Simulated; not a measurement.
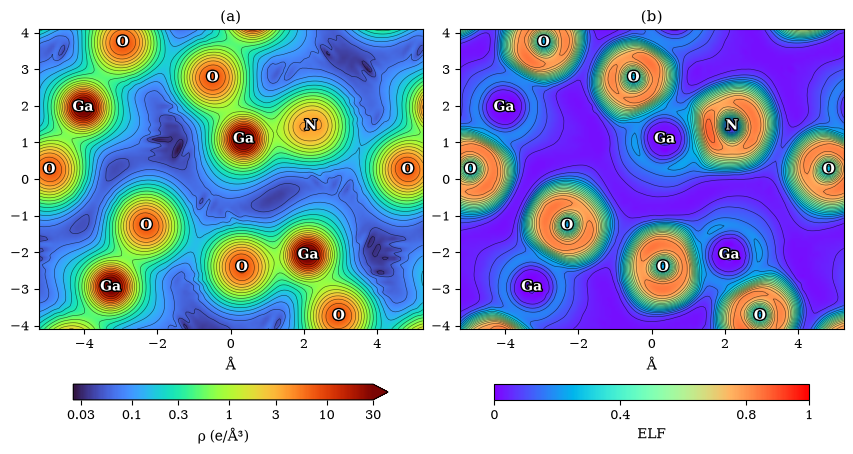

*Ga$_{16}$NO$_{23}$ (cell with a defect). (a) valence charge density (pseudo); (b) ELF on the (111) plane of the calculation cell.*

Spin-polarised.

The calculation used DFT PBEsol, scalar-relativistic, plane waves, PAW.

The density is the valence pseudo-density of a PAW calculation; it isn't the true density close to the nuclei.

Read the bonding off the picture.

Answer.
- The plane passes through Ga, N and O nuclei.
- Ga–O (1.84 Å): ρ is about 0.84 e/Å³ halfway; the ELF peaks at about 0.80 in the valence shell of O, 0.6 Å from its nucleus, and is about 0.40 at the midpoint.
- Ga–N (1.87 Å): ρ at the midpoint is about 0.87 e/Å³; the ELF peaks at about 0.90 in the valence shell of N, 0.6 Å from its nucleus, and is about 0.50 at the midpoint.
- Ga–O (1.87 Å): the density is about 0.8 e/Å³ at the midpoint; the ELF peaks at about 0.80 in the valence shell of O, 0.6 Å from its nucleus, and is about 0.40 at the midpoint.
- Ga–O (1.95 Å): ρ is about 0.66 e/Å³ halfway; the ELF peaks at about 0.85 in the valence shell of O, 0.6 Å from its nucleus, and is about 0.35 at the midpoint.
- Ga–O (2.08 Å): the density is about 0.5 e/Å³ at the midpoint; the ELF peaks at about 0.85 in the valence shell of O, 0.6 Å from its nucleus, and is about 0.30 at the midpoint (no shared electron pair shows on this line).
- Between the atoms the lowest density in this plane is 0.03 e/Å³.

The PBEsol relaxation behind this (40 atoms in its input) needed 4.1 min (wall time) on 4 threads of Arm Neoverse V1, with a peak memory of 2.2 GiB. The command was `dft run input.yaml --threads 4 --pin off --max-ram 10240MiB --backend cpu --events-out ev --progress --plain --runs-dir out`. The host was shared, and the program was a development build.
